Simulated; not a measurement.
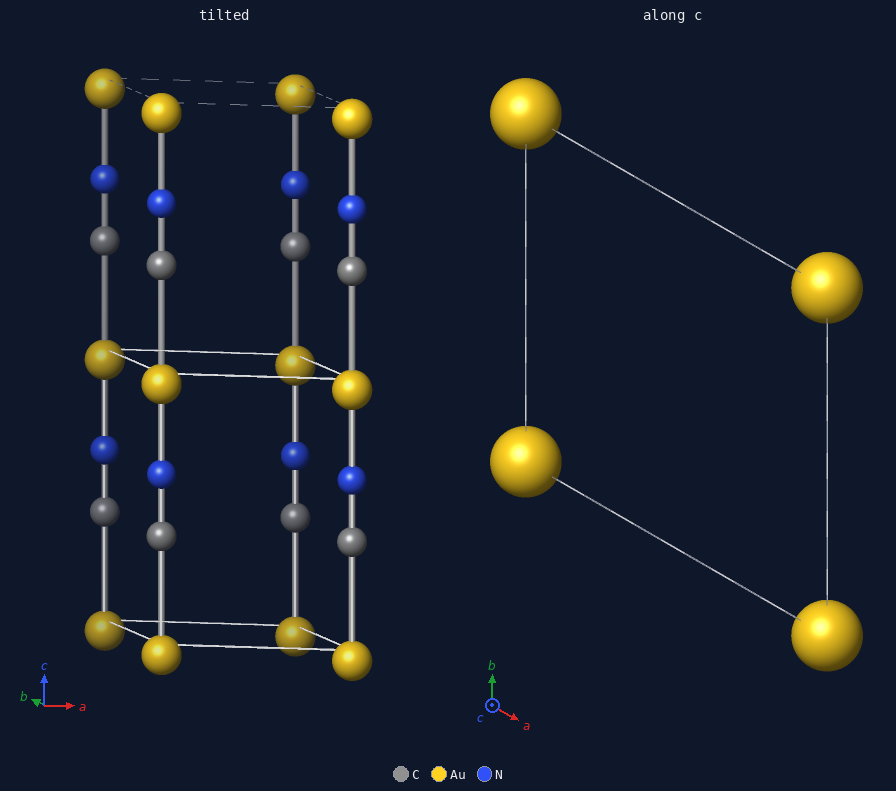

This ball-and-stick model is shown slightly off an axis and along the c axis. The picture spans 1×1×2 cells, one simulation cell being drawn with solid lines. Some atoms of the next cells are drawn as well.

The calculation's input:
```yaml
crystal:
  lattice:
    - [3.661579871, 0.0, 0.0]
    - [-1.8307899355, 3.1710211862, 0.0]
    - [0.0, 0.0, 5.113458]
  atoms:
    - { symbol: C, position: [0.0, 0.0, 0.39928] }
    - { symbol: Au, position: [0.0, 0.0, -0.039524713] }
    - { symbol: "N", position: [0.0, 0.0, 0.627577] }
basis:
  ecutwfc: 420
kpoints:
  mp_grid: { grid: [9, 9, 6] }
hamiltonian:
  xc: lda
scf:
  occupations: { method: gaussian, width: 0.05 }
output:
  forces: true
  stress: true
  eigenvalues: true
```

The numbers come from DFT LDA, scalar-relativistic, plane waves, PAW, using wavefunction cutoff 420 eV, k-points on a 9×9×6 grid, Gaussian smearing of 0.05 eV, no spin polarisation.

Question: What is the band gap, if any?

Answer: A semiconductor at this level, with a gap of 1.98 eV on the k-mesh (the true edges may lie between mesh points, so the gap can be somewhat smaller).

Question: What is the computed pressure?

Answer: The computed pressure is 3.7 GPa (compressed: it would expand). The stress isn't hydrostatic: its largest component is 15.5 GPa in size.

The cell started as a structure listed in the Materials Project. The cell was then strained or its atoms displaced on purpose. A calculation with the program used it as input.

At this level of theory the cell isn't at rest (forces up to 10.4 eV/Å), so its distances can differ from those at equilibrium, the more so the softer the solid.

The LDA single point behind this (3 atoms in its input) took 4.1 s of wall time on one thread (processor not recorded). The program was a development build.
